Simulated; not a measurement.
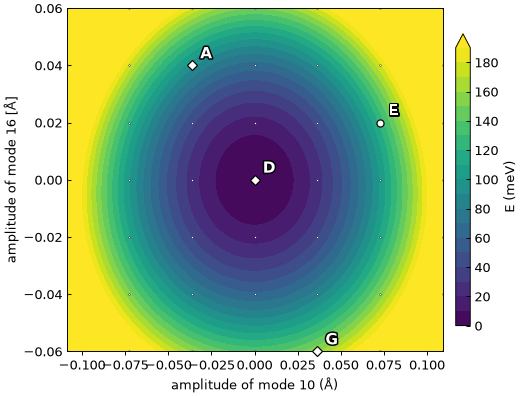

MoS2 (P6_3/mmc, No. 194; 6 atoms in the cell). The energy is mapped over two normal modes frozen in (zone-centre modes of the 6-atom cell of this scan). First axis: amplitude of mode 10 (284 cm⁻¹), largest displacement. Second axis: amplitude of mode 16 (411 cm⁻¹), largest displacement. Nothing is relaxed (the cell and all other modes fixed). Grid: 7 × 7 points; 28 points were computed and 21 follow by symmetry. Points are written as (first, second). All energies are given in meV per cell relative to the lowest grid point. Level of theory: DFT PBE+D3(BJ), scalar-relativistic, plane waves, PAW. Settings: cutoff 420 eV, k-mesh 12×12×4 in the order of the run's cell vectors, gaussian smearing 0.05 eV, no spin polarisation.

In the figure: filled contours, dots at the grid points, one colour for all values above the top of the scale, lettered points. Between grid points the surface is interpolated.

**Is E the lowest point of the computed grid?**

No. E lies 122 meV above the lowest grid point, which is at (0.000 Å, 0.00 Å).

**What kind of point is each of A, D, E: minimum, saddle, maximum or slope?**

A: on a slope; D: minimum; E: on a slope. (In these two coordinates alone; a stationary point may lie a little off the grid point.)

PAW datasets: the set soft_1.

Cost: the run behind this (6 atoms in its input) took 13 min of wall time on 2 threads of Arm Neoverse N1. Command: `dft run input.yaml --threads 2 --pin off --max-ram 4096MiB --backend cpu --events-out ev --progress --plain --runs-dir out`. The host was shared, and the program was a development build.
